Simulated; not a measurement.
Input structure:

```
CELL_PARAMETERS angstrom
4.39926 0.00000 0.00000
0.00000 4.39926 0.00000
0.00000 0.00000 7.30733
ATOMIC_POSITIONS crystal
Si 0.00000 0.00000 0.00000
Si 0.00000 0.50000 0.25000
O 0.25000 0.66671 0.37500
O 0.16671 0.25000 0.12500
O 0.75000 0.33329 0.37500
O 0.83329 0.75000 0.12500
Si 0.50000 0.50000 0.50000
Si 0.50000 0.00000 0.75000
O 0.75000 0.16671 0.87500
O 0.66671 0.75000 0.62500
O 0.25000 0.83329 0.87500
O 0.33329 0.25000 0.62500
```

Q: Give a crystallographic description of this input.

A: The compound is SiO$_{2}$. Its lattice is body-centred tetragonal, its space group I-42d (No. 122). Atoms per cell: 12 (4 Si, 8 O). About every Si there are four O in a tetrahedral arrangement at 1.61 Å. Each O has two Si in a bent arrangement at 1.61 Å. The bonds build a three-dimensional framework.

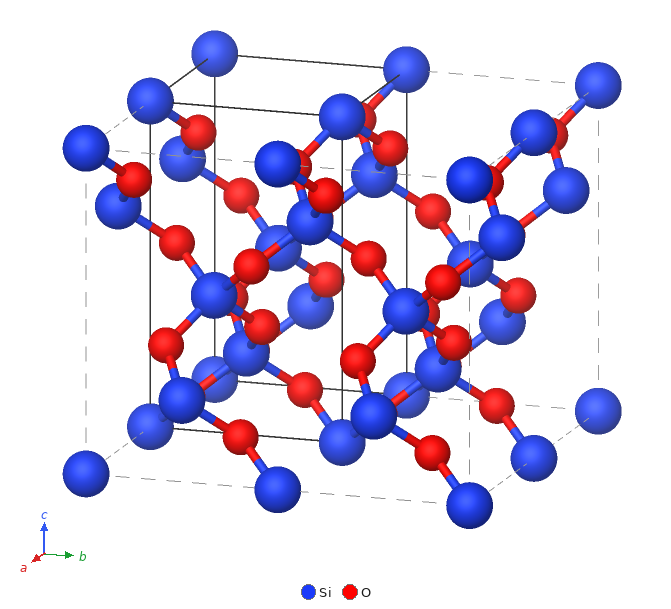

The figure gives a ball-and-stick picture of the atoms, viewed slightly off an axis. The solid frame is a single conventional unit cell within a 2×2×1 block.

The cell started as a structure as deposited in the Crystallography Open Database. The cell was then strained or its atoms displaced on purpose. A calculation with the program used it as input.

The LDA phonon run behind this took 3.7 min of wall time on 2 threads of Arm Neoverse V2, with a peak memory of 1.7 GiB. Command: `dft run input.yaml --threads 2 --pin off --max-ram 6144MiB --backend cpu --events-out ev --progress --plain --runs-dir out`. The host was shared, and the program was a development build.
